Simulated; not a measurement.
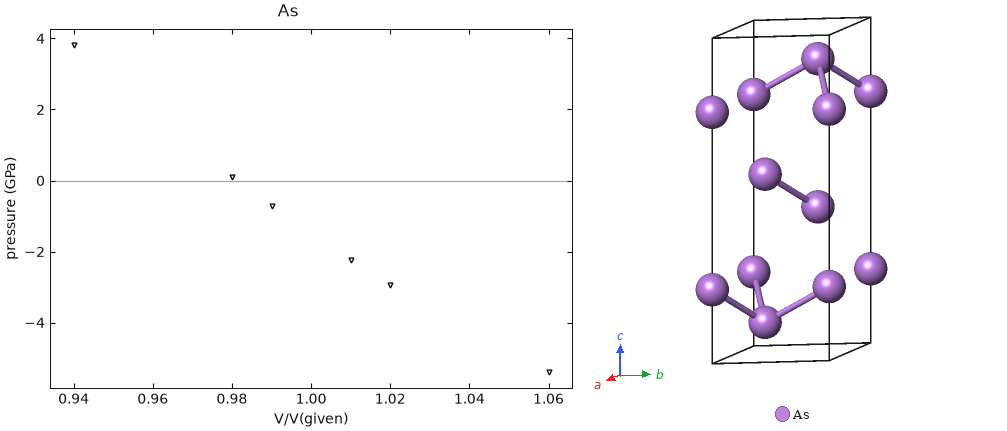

The plot gives the computed pressure against V/V(given) for As, space group R-3m (No. 166). The conventional cell is drawn beside the plot.

Cell as given: a = 4.106 Å, b = 4.106 Å, c = 4.106 Å, α = 54.49°, β = 54.49°, γ = 54.48°; 2 atoms.

Computed with an electronic-structure code: periodic Kohn-Sham DFT of a crystal at fixed atoms, scaled to the stated factor times the given cell; pressure positive in compression. Level: LDA.

```tsv
setting	value
method	all-electron PAW
relativity	scalar
k mesh	13×13×13
occupations	Fermi–Dirac
smearing width	0.05 eV
nucleus	Gaussian
```

V(given) is 21.33 Å³/atom.

The points at V/V(given) 0.96 and 1.04 are left out of the plot. What values does the calculation give there?

```json
{"V/V(given)": "0.96", "pressure (GPa)": "1.855"}
{"V/V(given)": "1.04", "pressure (GPa)": "-4.228"}
```

Caveats: no gap: field gradients move with the k mesh; the atomic fractions, and in a volume scan the shape, are frozen while scaling, which makes layered, chain and framework solids too stiff.

Time and hardware: 8 timed runs behind this (inputs of 2 atoms) took 11 to 15 s of wall time each (median 12 s), on one thread of Arm Neoverse V1. Launch command: `dft run input.yaml --threads 1 --pin off --max-ram 3072MiB --backend cpu --events-out ev --progress --plain --runs-dir out`. The hosts were shared with other jobs. The program was a development build.
